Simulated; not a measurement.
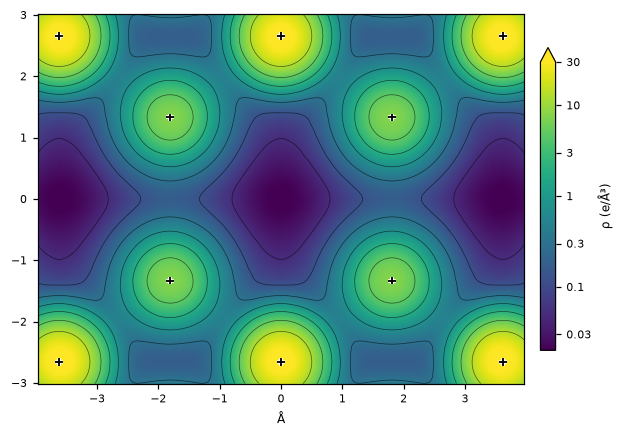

The valence charge density (pseudo) on a plane through atoms (crosses mark nuclei in the plane).

Theory: DFT r2SCAN, scalar-relativistic, plane waves, PAW.

Candidates:
A. BN, a = 2.54 Å, b = 4.21 Å, c = 4.41 Å, α = 90.00°, β = 90.00°, γ = 90.00°. Space group P6₃mc; a structure from a database of computed crystals, not necessarily the ambient phase.
B. Ba2SrTi3O9, a = 5.59 Å, b = 16.76 Å, c = 4.04 Å, α = 90.00°, β = 90.00°, γ = 90.00°. Space group Cmm2; a structure from a database of computed crystals, not necessarily the ambient phase; computed without spin polarisation.
C. HfO2, a = 3.62 Å, b = 3.62 Å, c = 5.32 Å, α = 90.00°, β = 90.00°, γ = 90.00°. Space group I4/mmm; changed on purpose from its base cell (strain +0.000 along x and y, +0.040 along z, atoms carried along); computed pressure about −17 GPa in this cell.

### Which candidate gave the map?

Candidate C: HfO2 on the (100) plane of the conventional cell, which holds Hf and O. Hf–O (2.24 Å): ρ is about 0.5 e/Å³ halfway.

Wall times: r2SCAN single point (2 runs, 3 to 8 atoms), 16 to 41 s each on one thread; r2SCAN cell relaxation (15 atoms), 17 min on 4 threads. They ran on Intel Xeon at 2.5 GHz (Skylake/Cascade Lake). The times give a sense of scale, and aren't a controlled comparison. The hosts were shared, so the times are rough. The program was a development build.
